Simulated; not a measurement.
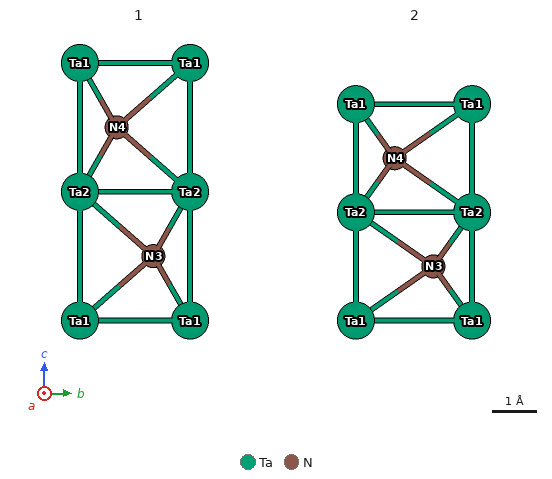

Two geometries of solid TaN (set up in P6_3/mmc) (coarse preliminary run), drawn at one scale. One is the start of a relaxation, the other its converged end. The picture is a ball-and-stick view of the cell of the calculation, seen along the a axis.

Theory: DFT PBEsol, scalar-relativistic, plane waves, PAW. Set-up: plane-wave cutoff 420 eV; k-point mesh 6 × 6 × 4; occupations gaussian; smearing width 0.1 eV; no spin polarisation; cell and atoms relaxed; force threshold 0.05 eV/Å; at most 80 steps.

Which geometry has the lower energy?

Answer. Structure 1 is the relaxed one. After 7 accepted moves (9 points after the start) the energy has fallen by 623 meV per atom. All forces vanish by symmetry, so only the cell relaxes. Pressure: 48.34 GPa at the start and 0.09 GPa at the end. The SCF was repeated twice at an unchanged geometry on a basis and grid sized afresh for the cell, which shifted the energy by 18.6 meV per atom at most. The atoms keep their places relative to the cell (all moves are under 0.005 Å). The volume changes by +7.0 %, with a = b 3.048 → 2.890 Å (−5.2 %), c 4.918 → 5.854 Å (+19.0 %). Some distances before and after: Ta1–Ta2 2.459 → 2.927 Å, Ta1–Ta1 3.048 → 2.890 Å, Ta1–N3 2.147 → 2.220 Å. Bond angles that change, for instance: Ta1–N4–Ta2 69.9° → 82.5°, Ta1–N4–Ta1 90.5° → 81.3°, Ta1–N4–Ta2 131.6° → 135.8°. The space group stays P6_3/mmc (No. 194).

Time and hardware: a run of the PBEsol cell relaxation behind this (4 atoms in its input) took 5 s on 2 threads of Intel Xeon 6975P-C (Granite Rapids), with a peak memory of 0.37 GiB. The command was `dft run input.yaml --threads 2 --pin off --max-ram 5120MiB --backend cpu --events-out ev --progress --plain --runs-dir out`. The host was shared, and the program was a development build.
